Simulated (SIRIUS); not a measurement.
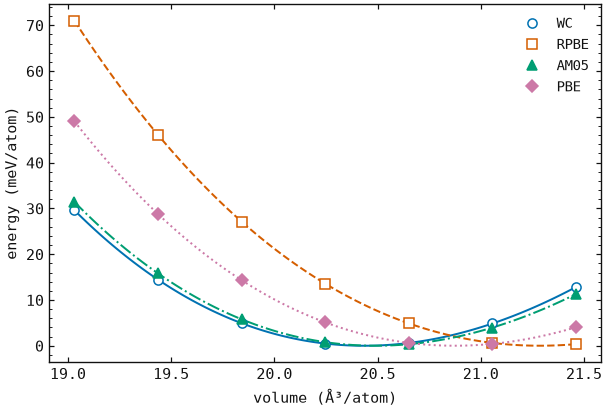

Figure. Energy against volume, with one curve for each functional, for AlP (space group F-43m).

The fitted equilibrium volumes, smallest first, are WC 20.435, AM05 20.490, PBE 20.874, RPBE 21.286 Å³/atom. The fitted bulk moduli, smallest first, are RPBE 78.4, PBE 82.2, AM05 85.2, WC 86.9 GPa.

Computed with SIRIUS 7.12.0: all-electron LAPW DFT, no spin polarisation; energies at scaled volumes of the given cell, shape and fractions fixed, counted from the fit's minimum, third-order Birch-Murnaghan fit. All runs: no spin polarisation.

k mesh 8×8×8; occupations Fermi–Dirac; smearing width 0.05 eV; potentials all electron FP LAPW.

Time and hardware: 4 timed runs behind this (inputs of 2 atoms) took 3.4 to 4.1 min of wall time each, on one thread of Arm Neoverse V1 or Arm Neoverse V2. The hosts were shared with other jobs, which can slow a run.
